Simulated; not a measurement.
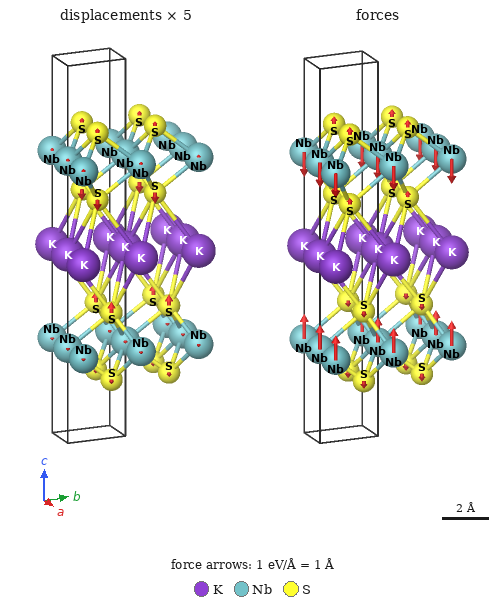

Left: a symmetric starting cell of KNb$_{2}$S$_{4}$ (made from another compound by putting K in place of Cs), with red arrows for the displacements applied to it (without the part that the change of the cell carries along). Right: the displaced structure with the computed forces. Besides, the cell is strained by −0.8 % along c and +0.7 % across it (volume +0.7 %). Style: ball-and-stick. Shown: the cell of the calculation, repeated 2 × 2 × 1 with one cell outlined, slightly off an axis.

The calculation used DFT PBE+D3(BJ), scalar-relativistic, plane waves, PAW. Settings: plane-wave cutoff 420 eV; k-point mesh 12 × 12 × 2; occupations gaussian; smearing width 0.1 eV; no spin polarisation.

How do the forces relate to the distortion?

Atoms are displaced by up to 0.10 Å (root mean square over those that move 0.06 Å) relative to the cell. No relaxation follows. The starting cell wasn't computed here and needn't be at equilibrium, so pressure and forces aren't due to the change alone. The pressure is −2.6 GPa (not all of it need come from the change, since the unchanged cell can be under pressure at this level too). The principal stresses (compression positive) are −4.5 GPa along c and −1.7 GPa across it. The largest forces, 1.1 eV/Å, act on 2 Nb atoms of the calculation's cell. The forces point partly back along the displacements (cosine −0.31). Some distances before and after: K–S 3.277 → 3.191 Å, Nb–S 2.475 → 2.555 Å, Nb–S 2.437 → 2.451 Å. The space group stays P-3m1 (No. 164).

Run time: the PBE+D3(BJ) single point behind this (7 atoms in its input) took 10 s (wall time) on one thread of Arm Neoverse V2, with a peak memory of 0.5 GiB. Launch command: `dft run input.yaml --threads 1 --pin off --max-ram 2560MiB --backend cpu --events-out ev --progress --plain --runs-dir out`. The host was shared with other jobs. The program was a development build.
